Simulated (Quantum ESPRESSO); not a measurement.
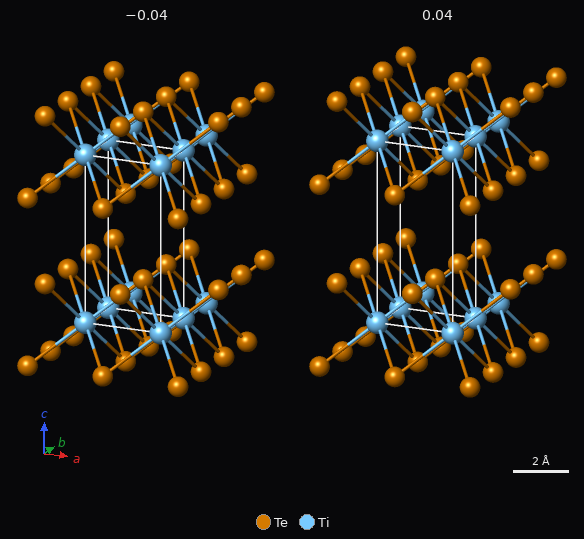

A crystal of TiTe2 (set up in P-3m1), held at several strains, with the atoms relaxed (per unit of the tabulated number the cell is strained by 1.0 along c). The picture shows the first and the last member. A ball-and-stick model of the cell of the calculation, repeated 1 × 2 × 1 with one cell outlined, seen slightly off an axis.

Computed with Quantum ESPRESSO 7.5: PBEsol, GBRV 1.5 PBEsol. Settings: plane-wave cutoff 612.3 eV; k-point mesh 8 × 8 × 4; occupations fermi-dirac; smearing width 0.05 eV; no spin polarisation.

```json
{"strain": "−0.04", "energy (meV/atom)": "−2.26"}
{"strain": "−0.02", "energy (meV/atom)": "−2.85"}
{"strain": "−0.01", "energy (meV/atom)": "−1.77"}
{"strain": "0", "energy (meV/atom)": "0.00"}
{"strain": "0.01", "energy (meV/atom)": "?"}
{"strain": "0.02", "energy (meV/atom)": "5.07"}
{"strain": "0.04", "energy (meV/atom)": "11.41"}
```

Q: Fill in the missing row.

A: A parabola through three neighbouring rows (−0.01, 0, 0.02) gives, with Lagrange weights, (−0.3333)(−1.77) + (1.0000)(0.00) + (0.3333)(5.07) = 2.28 meV/atom. The calculation gives 2.32 meV/atom. The estimate is 0.04 meV/atom too low. The lowest tabulated energy lies at −0.02, so the unstrained cell isn't a minimum along this strain at this level. From the first member to the last: Te–Ti 2.752 → 2.767 Å.

The whole series:

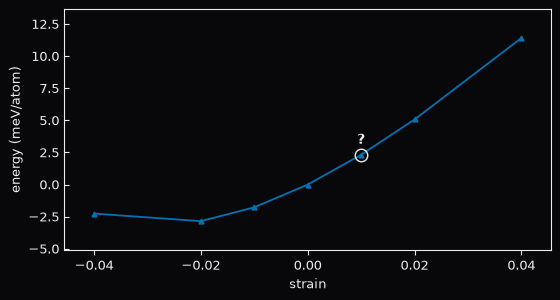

Whether another phase lies lower wasn't checked.

Limits of the set-up: without a dispersion correction the spacing of layers or molecules that only dispersion holds together is unreliable.

Timing: 7 timed runs behind this (PBEsol relaxation; inputs of 3 atoms) took 46 to 89 s of wall time each (median 80 s), on 2 MPI ranks of Intel Xeon Platinum 8488C (Sapphire Rapids). Launch command: `OMP_NUM_THREADS=1 mpirun -n 2 pw.x -nk 2 -in pw.in > pw.out`. The hosts were shared, so the times are rough.
